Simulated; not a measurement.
# OsO4: a trial structure relaxed

Aim: relax OsO4 from this start, structure listed in a database for this formula (C2/c, No. 15), and see where it ends.

Method: DFT PBE, scalar-relativistic, plane waves, PAW.

## Step 1: Starting point

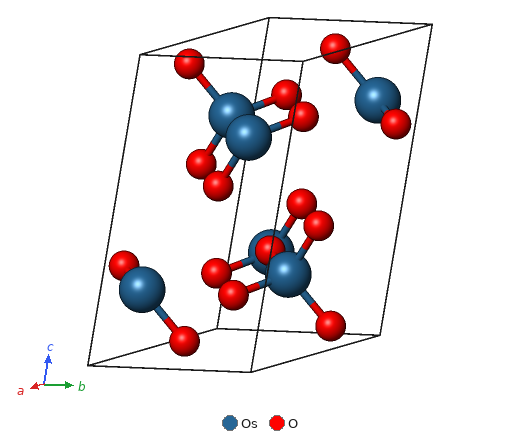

Start, viewed slightly off an axis; osmium blue, oxygen red. The cell drawn here is the conventional one.

Coordinates:

```
CELL_PARAMETERS angstrom
4.66095 -2.21796 0.00000
4.66095 2.21796 0.00000
-3.76894 0.00000 7.58088
ATOMIC_POSITIONS crystal
Os 0.74667 0.25333 0.25000
Os 0.25333 0.74667 0.75000
O 0.08924 0.14918 0.19273
O 0.85082 0.91076 0.30727
O 0.91076 0.85082 0.80727
O 0.14918 0.08924 0.69273
O 0.64034 0.59400 0.42518
O 0.40600 0.35966 0.07482
O 0.35966 0.40600 0.57482
O 0.59400 0.64034 0.92518
```

## Step 2: Quick check of gap, pressure and forces

input.yaml

```yaml
crystal:
  lattice:
    - [4.660952158, -2.2179555352, 0.0]
    - [4.660952158, 2.2179555352, 0.0]
    - [-3.7689423, 0.0, 7.5808809379]
  atoms:
    - { symbol: Os, position: [0.74666829, 0.25333171, 0.25], spin: 1.0 }
    - { symbol: Os, position: [0.25333171, 0.74666829, 0.75], spin: 1.0 }
    - { symbol: O, position: [0.08924236, 0.14917527, 0.19272688] }
    - { symbol: O, position: [0.85082473, 0.91075764, 0.30727312] }
    - { symbol: O, position: [0.91075764, 0.85082473, 0.80727312] }
    - { symbol: O, position: [0.14917527, 0.08924236, 0.69272688] }
    - { symbol: O, position: [0.64033943, 0.59399568, 0.42517729] }
    - { symbol: O, position: [0.40600432, 0.35966057, 0.07482271] }
    - { symbol: O, position: [0.35966057, 0.40600432, 0.57482271] }
    - { symbol: O, position: [0.59399568, 0.64033943, 0.92517729] }
basis:
  ecutwfc: 420
kpoints:
  mp_grid: { grid: [6, 6, 4] }
hamiltonian:
  xc: pbe
scf:
  occupations: { method: gaussian, width: 0.1 }
  lower_state_search: "off"
output:
  forces: true
  stress: true
  eigenvalues: true
  populations: true
magnetization:
  spin_polarized: true
```

Started as:

```bash
$ dft run input.yaml --threads 1 --pin off --max-ram 2560MiB --backend cpu --events-out ev --progress --plain --runs-dir out
```

Log, shortened:

```text
[...]
SCF converged after 15 iterations
Magnetization: 0.0000 μB (40.0000 up, 40.0000 down)
Absolute magnetization: 0.0000 μB (∫|ρ↑−ρ↓|, with the PAW one-centre terms)
Spin contamination: 0.0000 ħ² per cell (⟨S²⟩ above its minimum at these occupations)
[...]
Free energy (F): -27299.024667 eV
[...]
E sigma→0 (E₀):  -27299.024667 eV
Fermi energy:    3.982278 eV
[...]
--- Forces (eV/Å), atoms counted from 1 ---
  atom   1  Os     0.00000000     0.00752343     0.00000000
  atom   2  Os     0.00000000    -0.00752343     0.00000000
  atom   3  O     -0.09369316     0.07551435     0.03815141
  atom   4  O      0.09369316     0.07551435    -0.03815141
  atom   5  O      0.09369316    -0.07551435    -0.03815141
  atom   6  O     -0.09369316    -0.07551435     0.03815141
  atom   7  O     -0.02342418    -0.06663894    -0.10744525
  atom   8  O      0.02342418    -0.06663894     0.10744525
[...]
--- Stress (GPa, compression-positive) ---
        1.753952       0.000000      -0.013422
        0.000000       1.745358       0.000000
       -0.013422       0.000000       1.721315
  P = ⅓ Tr σ = 1.7402 GPa (17.402 kbar)
--- Band table (eV; the first three rows and the last of 94) ---
[...]
--- Löwdin populations: 10 sites ---
  site symbol       q [e]    m [muB]
     0     Os     13.8099    -0.0000
     1     Os     13.8099    -0.0000
     2      O      6.4831    -0.0000
     3      O      6.4831    -0.0000
     4      O      6.4831    -0.0000
     5      O      6.4831    -0.0000
     6      O      6.4839     0.0000
     7      O      6.4839     0.0000
     8      O      6.4839     0.0000
     9      O      6.4839     0.0000
  spilling = 0.006403 (of n_electrons = 80.000000)
```

It took 85 s on 1 thread of Arm Neoverse V1, shared host; peak memory 0.73 GiB.

By site:

| atom | Löwdin electrons |
| --- | --- |
| Os1 | 13.81 |
| Os2 | 13.81 |
| O3 | 6.48 |
| O4 | 6.48 |
| O5 | 6.48 |
| O6 | 6.48 |
| O7 | 6.48 |
| O8 | 6.48 |
| O9 | 6.48 |
| O10 | 6.48 |

The Löwdin counts miss 0.51 of the 80 electrons, which the atomic orbitals do not span, so they are no charges.

Read-out: pressure 1.7 GPa, largest force 0.13 eV/Å, gap on this mesh 3.29 eV.

## Step 3: The relaxation

Changes to input.yaml since step 2:

```diff
@@ -6,4 +6,4 @@
   atoms:
-    - { symbol: Os, position: [0.74666829, 0.25333171, 0.25], spin: 1.0 }
-    - { symbol: Os, position: [0.25333171, 0.74666829, 0.75], spin: 1.0 }
+    - { symbol: Os, position: [0.74666829, 0.25333171, 0.25] }
+    - { symbol: Os, position: [0.25333171, 0.74666829, 0.75] }
     - { symbol: O, position: [0.08924236, 0.14917527, 0.19272688] }
@@ -23,4 +23,3 @@
 scf:
-  occupations: { method: gaussian, width: 0.1 }
-  lower_state_search: "off"
+  occupations: { method: gaussian, width: 0.02 }
 output:
@@ -29,4 +28,6 @@
   eigenvalues: true
-  populations: true
-magnetization:
-  spin_polarized: true
+relax:
+  adjacent_minimum: "off"
+  f_tol: 0.01
+  max_steps: 80
+  cell: { stress_tol: 0.05 }
```

Started as:

```bash
$ dft run input.yaml --threads 1 --pin off --max-ram 2560MiB --backend cpu --events-out ev --progress --plain --runs-dir out
```

Log:

```text
Warning: RAYON_NUM_THREADS=1 ignored (pool sized by the plan → 1); use --threads N
Engine: dft, aarch64-unknown-linux-gnu
Pseudopotentials: kind: paw
Pseudopotential: Os, paw, valence charge 16, recommended cutoff 420 eV (normal), Os.paw
Pseudopotential: O, paw, valence charge 6, recommended cutoff 420 eV (normal), O.paw
Functional definition: PBE
  parameter kappa = 0.804
  parameter beta = 0.06672455060314922
  exchange = pbe_x(kappa = kappa, mu = beta*pi^2/3)
  correlation = pbe_c(beta = beta)
Crystal: 10 atoms, lattice volume = 156.739 Å³
Basis set: ecut = 420 eV, 3089 PW (Γ), exchange–correlation on 72×72×120 points (8 copies of the dense FFT grid, shifted against one another)
Bands: 50, of which v1, the nominal top of the filled ones, is band 40 counted from 1 (39 counted from 0)
Symmetry: 4 space group operations
Space group: C2/c (ITA 15), of the structure as read, at distance tolerance 5.4e-5 Å
k-points: 47 of 144
Non-local potential: Os, projectors of the file, l = 0: 3, l = 1: 2, l = 2: 2, l = 3: 1
Non-local potential: O, projectors of the file, l = 0: 2, l = 1: 2, l = 2: 1
PAW form: soft (Blöchl's): semilocal exchange-correlation on the pseudo side does not see the compensation charge
PAW one-centre angular grid: Os, 590 points (default); XC on 64 Gauss nodes
PAW one-centre angular grid: O, 110 points (default); XC on 64 Gauss nodes
Initial density: superposition of atomic densities (neutral atoms: chi_scale 0, normalization atom), corrected by the library's trained network
Initial wavefunctions: pseudopotential atomic-orbital guess
Functional: x = pbe(κ = 0.804, μ = 0.2195149727645171), c = pbe(β = 0.06672455060314922)
SCF iter   1: F=—  HF=-27299.053101 eV  |F-HF|=—  |Δ(HF+E_count)|=         —  Δρ=1.05e-2  dr2=2.40e-1  ethr=1.77e-3  ⟨swp⟩=6.0  Hψ=8848  notcnv=0
preconditioner: auto → Resta (q_TF=auto, 2.439 Å⁻¹)  ε∞=5.7  [insulator: Δε(μ)=3.411 eV  Ē_g=10.943 eV  σ=0.020 eV  W_gap=1.00  n_scr=30 (ndim 8)  ℏωp=23.7 eV  f_vac=0.126  D(μ)=0.00/eV (n_scr^D=0)  ε∞_Penn≈5.7]
SCF iter   2: F=—  HF=-27299.032053 eV  |F-HF|=—  |Δ(HF+E_count)|=   2.10e-2  Δρ=7.10e-3  dr2=6.94e-2  ethr=3.00e-4  ⟨swp⟩=2.1  Hψ=3696  notcnv=0  defer=282
SCF iter   3: F=—  HF=-27299.022066 eV  |F-HF|=—  |Δ(HF+E_count)|=   9.99e-3  Δρ=1.98e-3  dr2=3.54e-3  ethr=8.68e-5  ⟨swp⟩=2.0  Hψ=3384  notcnv=0  defer=282
SCF iter   4: F=—  HF=-27299.024068 eV  |F-HF|=—  |Δ(HF+E_count)|=   2.00e-3  Δρ=3.97e-4  dr2=2.16e-4  ethr=4.43e-6  ⟨swp⟩=2.0  Hψ=3112  notcnv=0  defer=282
SCF iter   5: F=—  HF=-27299.024339 eV  |F-HF|=—  |Δ(HF+E_count)|=   2.71e-4  Δρ=1.83e-4  dr2=4.81e-5  ethr=2.70e-7  ⟨swp⟩=2.0  Hψ=3544  notcnv=0  defer=282
SCF iter   6: F=—  HF=-27299.024673 eV  |F-HF|=—  |Δ(HF+E_count)|=   3.34e-4  Δρ=1.94e-4  dr2=5.67e-5  ethr=6.02e-8  ⟨swp⟩=2.0  Hψ=3529  notcnv=0  defer=282
SCF iter   7: F=—  HF=-27299.024666 eV  |F-HF|=—  |Δ(HF+E_count)|=   6.28e-6  Δρ=3.97e-5  dr2=1.95e-6  ethr=6.02e-8  ⟨swp⟩=2.0  Hψ=2819  notcnv=0  defer=282
SCF iter   8: F=-27299.024667 eV  HF=-27299.024667 eV  |F-HF|=5.41e-8  |Δ(HF+E_count)|=   7.24e-7  Δρ=5.53e-6  dr2=4.55e-8  ethr=1.25e-10  ⟨swp⟩=7.3  Hψ=11266  notcnv=0
SCF 1 converged in 8 iterations: F = -27299.024667 eV  dr2 = 4.55e-8
relax step   1: F+E_penalty+E_count = -27299.02466700 eV  Δ(F+E_penalty+E_count) = +0.000e0 eV  max|allowed force component| = 1.075e-1 eV/Å  Δτ_max = 0.0000 Å  P = +1.740 GPa  Ω = 156.739 Å³  (8 SCF iters, dr2 threshold 1.00e-7 eV, accepted)
[... from here on, the SCF cycles and remarks between the steps are left out ...]
relax step   2: F+E_penalty+E_count = -27299.04149527 eV  Δ(F+E_penalty+E_count) = -1.683e-2 eV  max|allowed force component| = 1.946e-1 eV/Å  Δτ_max = 0.0869 Å  P = +0.221 GPa  Ω = 180.109 Å³  energy of the carried Pulay correction = -8.595e-2 eV  (8 SCF iters, dr2 threshold 1.00e-6 eV, accepted)
relax step   3: F+E_penalty+E_count = -27299.08234409 eV  Δ(F+E_penalty+E_count) = -4.085e-2 eV  max|allowed force component| = 7.595e-2 eV/Å  Δτ_max = 0.0291 Å  P = -0.366 GPa  Ω = 173.570 Å³  energy of the carried Pulay correction = -6.312e-2 eV  (7 SCF iters, dr2 threshold 1.00e-6 eV, accepted)
relax step   4: F+E_penalty+E_count = -27299.08113576 eV  Δ(F+E_penalty+E_count) = +1.208e-3 eV  max|allowed force component| = 2.124e-2 eV/Å  Δτ_max = 0.0072 Å  P = -0.135 GPa  Ω = 174.110 Å³  energy of the carried Pulay correction = -6.504e-2 eV  (6 SCF iters, dr2 threshold 3.61e-7 eV, accepted)
relax step   5: F+E_penalty+E_count = -27299.08179311 eV  Δ(F+E_penalty+E_count) = -6.574e-4 eV  max|allowed force component| = 1.986e-3 eV/Å  Δτ_max = 0.0015 Å  P = +0.002 GPa  Ω = 173.944 Å³  energy of the carried Pulay correction = -6.445e-2 eV  (6 SCF iters, dr2 threshold 5.05e-8 eV, accepted)
relax step   6: F+E_penalty+E_count = -27299.19611166 eV  Δ(F+E_penalty+E_count) = -1.143e-1 eV  max|allowed force component| = 2.712e-3 eV/Å  Δτ_max = 0.0000 Å  P = +1.018 GPa  Ω = 173.944 Å³  stress off target by 1.05e0 GPa  SCF on the basis re-selected at this cell (its energy is not comparable with the rows above)  (9 SCF iters)
relax step   7: F+E_penalty+E_count = -27299.20148243 eV  Δ(F+E_penalty+E_count) = -5.371e-3 eV  max|allowed force component| = 5.633e-3 eV/Å  Δτ_max = 0.0251 Å  P = +0.556 GPa  Ω = 181.653 Å³  energy of the carried Pulay correction = -3.247e-2 eV  (7 SCF iters, dr2 threshold 1.00e-6 eV, accepted)
relax step   8: F+E_penalty+E_count = -27299.12948177 eV  Δ(F+E_penalty+E_count) = +7.200e-2 eV  max|allowed force component| = 2.258e-1 eV/Å  Δτ_max = 0.0370 Å  P = -1.127 GPa  Ω = 195.691 Å³  energy of the carried Pulay correction = -1.194e-1 eV  (7 SCF iters, dr2 threshold 8.27e-7 eV, accepted)
relax step   9: F+E_penalty+E_count = -27299.14305489 eV  Δ(F+E_penalty+E_count) = -1.357e-2 eV  max|allowed force component| = 4.145e-2 eV/Å  Δτ_max = 0.0101 Å  P = +0.062 GPa  Ω = 194.794 Å³  energy of the carried Pulay correction = -1.125e-1 eV  (7 SCF iters, dr2 threshold 1.00e-6 eV, accepted)
relax step  10: F+E_penalty+E_count = -27299.14579435 eV  Δ(F+E_penalty+E_count) = -2.739e-3 eV  max|allowed force component| = 3.229e-3 eV/Å  Δτ_max = 0.0050 Å  P = -0.001 GPa  Ω = 194.462 Å³  energy of the carried Pulay correction = -1.101e-1 eV  (6 SCF iters, dr2 threshold 1.07e-7 eV, accepted)
relax step  11: F+E_penalty+E_count = -27299.27386009 eV  Δ(F+E_penalty+E_count) = -1.281e-1 eV  max|allowed force component| = 5.290e-3 eV/Å  Δτ_max = 0.0000 Å  P = +0.326 GPa  Ω = 194.462 Å³  stress off target by 3.75e-1 GPa  SCF on the basis re-selected at this cell (its energy is not comparable with the rows above)  (8 SCF iters)
relax step  12: F+E_penalty+E_count = -27299.25964036 eV  Δ(F+E_penalty+E_count) = +1.422e-2 eV  max|allowed force component| = 3.998e-3 eV/Å  Δτ_max = 0.0170 Å  P = +0.146 GPa  Ω = 200.694 Å³  energy of the carried Pulay correction = -2.313e-2 eV  (7 SCF iters, dr2 threshold 3.52e-7 eV, accepted)
relax step  13: F+E_penalty+E_count = -27299.23098083 eV  Δ(F+E_penalty+E_count) = +2.866e-2 eV  max|allowed force component| = 1.574e-2 eV/Å  Δτ_max = 0.0287 Å  P = +0.083 GPa  Ω = 207.475 Å³  energy of the carried Pulay correction = -5.532e-2 eV  (8 SCF iters, dr2 threshold 7.69e-8 eV, accepted)
relax step  14: F+E_penalty+E_count = -27299.22727343 eV  Δ(F+E_penalty+E_count) = +3.707e-3 eV  max|allowed force component| = 1.789e-3 eV/Å  Δτ_max = 0.0040 Å  P = +0.007 GPa  Ω = 208.172 Å³  energy of the carried Pulay correction = -5.910e-2 eV  (7 SCF iters, dr2 threshold 2.17e-8 eV, accepted)
relax step  15: F+E_penalty+E_count = -27299.28973112 eV  Δ(F+E_penalty+E_count) = -6.246e-2 eV  max|allowed force component| = 3.355e-3 eV/Å  Δτ_max = 0.0000 Å  P = +0.088 GPa  Ω = 208.172 Å³  stress off target by 1.24e-1 GPa  SCF on the basis re-selected at this cell (its energy is not comparable with the rows above)  (8 SCF iters)
relax step  16: F+E_penalty+E_count = -27299.27735313 eV  Δ(F+E_penalty+E_count) = +1.238e-2 eV  max|allowed force component| = 1.017e-2 eV/Å  Δτ_max = 0.0136 Å  P = +0.048 GPa  Ω = 212.314 Å³  energy of the carried Pulay correction = -1.364e-2 eV  (7 SCF iters, dr2 threshold 3.87e-8 eV, accepted)
relax step  17: F+E_penalty+E_count = -27299.27072314 eV  Δ(F+E_penalty+E_count) = +6.630e-3 eV  max|allowed force component| = 1.601e-1 eV/Å  Δτ_max = 0.0059 Å  P = -0.684 GPa  Ω = 213.364 Å³  energy of the carried Pulay correction = -1.743e-2 eV  (7 SCF iters, dr2 threshold 1.27e-8 eV, rejected (line search))
relax step  18: F+E_penalty+E_count = -27299.27460206 eV  Δ(F+E_penalty+E_count) = +2.751e-3 eV  max|allowed force component| = 1.515e-3 eV/Å  Δτ_max = 0.0038 Å  P = -0.000 GPa  Ω = 213.105 Å³  energy of the carried Pulay correction = -1.648e-2 eV  (9 SCF iters, accepted)
relax step  19: F+E_penalty+E_count = -27299.29140571 eV  Δ(F+E_penalty+E_count) = -1.680e-2 eV  max|allowed force component| = 1.646e-3 eV/Å  Δτ_max = 0.0000 Å  P = +0.022 GPa  Ω = 213.105 Å³  stress off target by 4.99e-2 GPa  SCF on the basis re-selected at this cell (its energy is not comparable with the rows above)  (7 SCF iters)
basis re-selected at this cell: Δ(F+E_penalty+E_count) = -1.680e-2 eV, ΔP = +0.022 GPa vs the last step (what re-selecting the basis moved, of the pressure what is left beyond the Pulay correction that the steps carried, after the strain that the cell walked since its last selection, with what the two solves' SCF thresholds leave and, on support functions, any second-order correction that the steps lacked; it is no measure of the basis error at this ecutwfc). This SCF's stress stands 4.99e-2 GPa from its target on what of the cell is left free (relax.cell.stress_tol is 5.00e-2 GPa) and its largest allowed force component is 1.65e-3 eV/Å (relax.f_tol is 1.00e-2 eV/Å): within both
SCF converged after 7 iterations
Free energy (F): -27299.291406 eV
Harris-Foulkes:  -27299.291406 eV  (|F-HF|=1.64e-10)
Internal energy: -27299.291406 eV  (E = F + TS)
E sigma→0 (E₀):  -27299.291406 eV
Fermi energy:    1.068307 eV
--- Per-component energies (eV) ---
  E_band       = -1338.897140
  E_kinetic    = 2473.478809
  E_local      = -9663.230241  (includes V_loc(G=0)·N_el)
  E_nonlocal   = 387.482682
  E_hartree    = 3727.386017
  E_xc         = -1104.370649
  E_vxc        = -1294.484215  (∫ρ·V_xc dr)
  E_paw        = -19282.157506  (= ΣΔE_a)
  E_vpaw       = -696.935110  (= ΣTr[D̂ρ^β])
  E_aug_tail   = 0.018979  (compensation charges beyond the density's cutoff)
  E_ewald      = -3837.899495
  E_smearing   = -0.000000  (= −TS)
  E_closure    = -0.000000  (closes the sum)
  Σ components = -27299.291406   (vs F -27299.291406, Δ=0.00e0)
--- Forces (eV/Å), atoms counted from 1 ---
  atom   1  Os    -0.00000000     0.00164629    -0.00000000
  atom   2  Os     0.00000000    -0.00164629     0.00000000
  atom   3  O      0.00046380     0.00010493    -0.00026439
  atom   4  O     -0.00046380     0.00010493     0.00026439
  atom   5  O     -0.00046380    -0.00010493     0.00026439
  atom   6  O      0.00046380    -0.00010493    -0.00026439
  atom   7  O      0.00008398    -0.00096055     0.00003900
  atom   8  O     -0.00008398    -0.00096055    -0.00003900
  atom   9  O     -0.00008398     0.00096055    -0.00003900
  atom  10  O      0.00008398     0.00096055     0.00003900
  max |Σ_I F_I| component: 0.00e0 eV/Å
--- Stress (GPa, compression-positive) ---
       -0.000870       0.000000      -0.004352
        0.000000       0.049869       0.000000
       -0.004352       0.000000       0.017589
  P = ⅓ Tr σ = 0.0222 GPa (0.222 kbar)
--- Band table (eV; the first three rows and the last of 47) ---
  k-point 0: bands = ["-87.9448", "-87.9448", "-47.4585", "-47.4584", "-47.4543", "-47.4541", "-47.4535", "-47.4535", "-17.6056", "-17.5070", "-17.0053", "-16.9657", "-16.9519", "-16.9471", "-16.9441", "-16.9324", "-5.2625", "-5.2520", "-5.1955", "-5.1784", "-5.0450", "-4.9383", "-4.9173", "-4.9006", "-4.8747", "-4.8600", "-3.1825", "-3.1118", "-1.7837", "-1.6062", "-1.5930", "-1.5301", "-1.5225", "-1.4620", "-1.0518", "-1.0169", "-0.9681", "-0.9631", "-0.8844", "-0.7524", "2.9268", "3.0413", "3.1119", "3.1778", "5.0653", "5.0712", "5.0914", "5.1365", "5.1535", "5.1883"]
[... 3 lines left out ...]
--- Relaxed structure (15 steps of the walk, 14 accepted, 4 SCFs on fresh bases) ---
  F+E_penalty+E_count = -27299.29140571 eV   max|allowed force component| = 1.646e-3 eV/Å   (the final SCF, on the basis selected at the relaxed cell)
  cell:  # Å, volume = 213.1054 Å³
    - [5.09864907628389, -2.487179238347232, -0.008611088364902701]
    - [5.09864907628389, 2.487179238347232, -0.008611088364902701]
    - [-4.136878723161171, 0.0, 8.409366871105535]
  atoms:
    - { symbol: Os, position: [0.7506120306530942, 0.24938796934690582, 0.25] }
    - { symbol: Os, position: [0.24938796934690577, 0.7506120306530942, 0.7500000000000001] }
    - { symbol: O, position: [0.05960747671027081, 0.16029890863638893, 0.1994899382080414] }
    - { symbol: O, position: [0.839701091363611, 0.9403925232897293, 0.3005100617919586] }
    - { symbol: O, position: [0.9403925232897292, 0.8397010913636109, 0.8005100617919586] }
    - { symbol: O, position: [0.16029890863638901, 0.05960747671027089, 0.6994899382080416] }
    - { symbol: O, position: [0.6575704689840776, 0.5544455357788016, 0.40844111802338157] }
    - { symbol: O, position: [0.4455544642211986, 0.34242953101592255, 0.09155888197661842] }
    - { symbol: O, position: [0.34242953101592255, 0.4455544642211986, 0.5915588819766184] }
    - { symbol: O, position: [0.5544455357788017, 0.6575704689840777, 0.9084411180233819] }
```

Wall time 9.3 min (1 thread of Arm Neoverse V1, shared host); peak memory 0.66 GiB.

Step by step:

| step | energy from step 1 (eV/cell) | largest force component (eV/Å) | pressure (GPa) | volume (Å³) |
| --- | --- | --- | --- | --- |
| 1 | 0.0000 | 0.1075 | 1.74 | 156.74 |
| 2 | -0.0168 | 0.1946 | 0.22 | 180.11 |
| 3 | -0.0577 | 0.0760 | -0.37 | 173.57 |
| 4 | -0.0565 | 0.0212 | -0.13 | 174.11 |
| 5 | -0.0571 | 0.0020 | 0.00 | 173.94 |
| 6 | -0.1714 | 0.0027 | 1.02 | 173.94 |
| 7 | -0.1768 | 0.0056 | 0.56 | 181.65 |
| 8 | -0.1048 | 0.2258 | -1.13 | 195.69 |
| 9 | -0.1184 | 0.0415 | 0.06 | 194.79 |
| 10 | -0.1211 | 0.0032 | 0.00 | 194.46 |
| 11 | -0.2492 | 0.0053 | 0.33 | 194.46 |
| 12 | -0.2350 | 0.0040 | 0.15 | 200.69 |
| 13 | -0.2063 | 0.0157 | 0.08 | 207.47 |
| 14 | -0.2026 | 0.0018 | 0.01 | 208.17 |
| 15 | -0.2651 | 0.0034 | 0.09 | 208.17 |
| 16 | -0.2527 | 0.0102 | 0.05 | 212.31 |
| 17 | -0.2461 | 0.1601 | -0.68 | 213.36 |
| 18 | -0.2499 | 0.0015 | 0.00 | 213.11 |
| 19 | -0.2667 | 0.0016 | 0.02 | 213.11 |

Step 1 is the start. Steps 6, 11, 15, 19 each repeat the geometry before them on a plane-wave basis chosen anew, so the energy can jump there without any move. Step 17 was tried and not accepted. The walk judges its steps with a correction for the finite basis (Pulay term) that this column leaves out, so accepted steps can climb here and lower ones be refused.

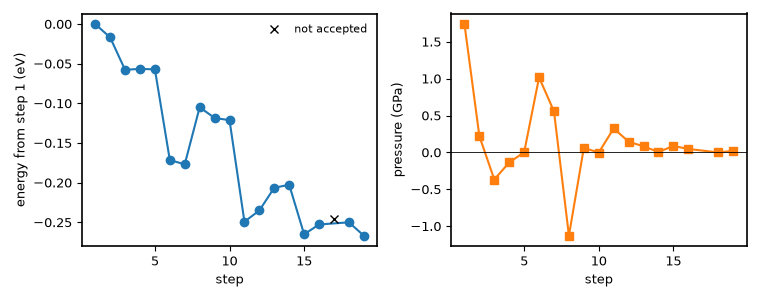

Energy and pressure along the relaxation.

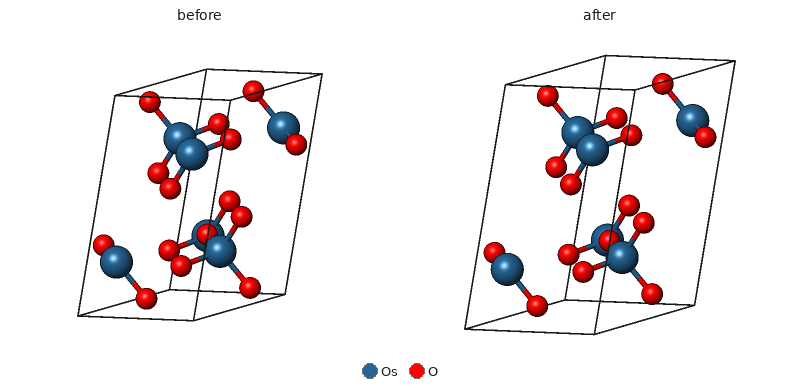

The structure before (left) and after (right) the relaxation, drawn at the same scale.

Lengths and angles in the start's conventional setting:

|  | before | after | change |
| --- | --- | --- | --- |
| a (Å) | 9.322 | 10.197 | +9.4 % |
| b (Å) | 4.436 | 4.974 | +12.1 % |
| c (Å) | 8.466 | 9.372 | +10.7 % |
| β (°) | 116.43 | 116.29 | -0.1 % |
| volume (Å³/atom) | 15.67 | 21.31 | +36.0 % |
| shortest distance (Å) | 1.712 | 1.712 | 0.0 % |
| space group (0.01 Å) | C2/c | C2/c | same |

The end holds layers, chains or molecules that no bond joins, and this functional has no dispersion term, so the space between them comes out too large.

The run keeps the 4 symmetry operations of the start, so it could not have lowered the symmetry.

(Part 1 of 2 ends here.)
